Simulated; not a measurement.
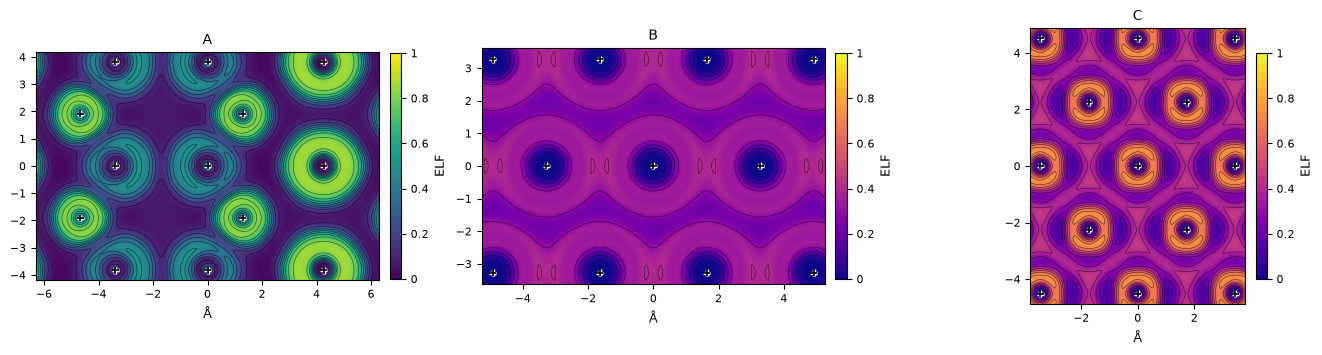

The electron localisation function of 3 systems, each on a plane through atoms (crosses mark nuclei in the plane).

All numbers below come from DFT PBEsol, scalar-relativistic, plane waves, PAW.

System 1: Sn, the (011) plane of the conventional cell. Space group I4/mmm; changed on purpose from its base cell (strain +0.030 along x and y, -0.030 along z, atoms carried along); computed pressure about −5 GPa in this cell.

```yaml
crystal:
  lattice:
    - [3.27694, 0.00000, 0.00000]
    - [0.00000, 3.27694, 0.00000]
    - [0.00000, 0.00000, 5.65636]
  atoms:
    - { symbol: Sn, position: [0.00000, 0.00000, 0.00000] }
    - { symbol: Sn, position: [0.50000, 0.50000, 0.50000] }
```

System 2: Bi2SO2, the (100) plane of the conventional cell. Space group Pnnm; a cell that goes back to a database of computed crystals (as listed there, or changed since), not necessarily the ambient phase.

System 3: W, the (11̄0) plane of the conventional cell. Space group I4/mmm; changed on purpose from its base cell (strain +0.000 along x and y, +0.080 along z, atoms carried along); computed pressure about −28 GPa in this cell.

```xyz
2
Lattice="3.1946 0.0000 0.0000 0.0000 3.1946 0.0000 0.0000 0.0000 3.4502" Properties=species:S:1:pos:R:3 pbc="T T T"
W     0.0000    0.0000    0.0000
W     1.5973    1.5973    1.7251
```

> Match each panel to its system.

Panel A is system 2, Bi2SO2: the plane holds Bi, S and O. Bi–O (2.30 Å): the ELF peaks at about 0.85 in the valence shell of O, 0.6 Å from its nucleus, and drops to about 0.20 between the two atoms; no localised pair shows between them. Panel B is system 1, Sn: the plane holds Sn. Sn–Sn (3.28 Å): the ELF is about 0.40 at the midpoint. Panel C is system 3, W: the plane holds W. W–W (2.84 Å): the ELF is about 0.40 at the midpoint.

Wall-clock times: PBEsol single point (2 runs), 5.6 to 7.7 s each on one thread; PBEsol cell relaxation (10 atoms), 8.5 min on 2 threads. They ran on various AMD EPYC and Arm Neoverse processors. Launch command of the longest: `dft run input.yaml --threads 2 --pin off --max-ram 5120MiB --backend cpu --events-out ev --progress --plain --runs-dir out`. Each time covers all that its run computed. The hosts were shared, and the program was a development build.
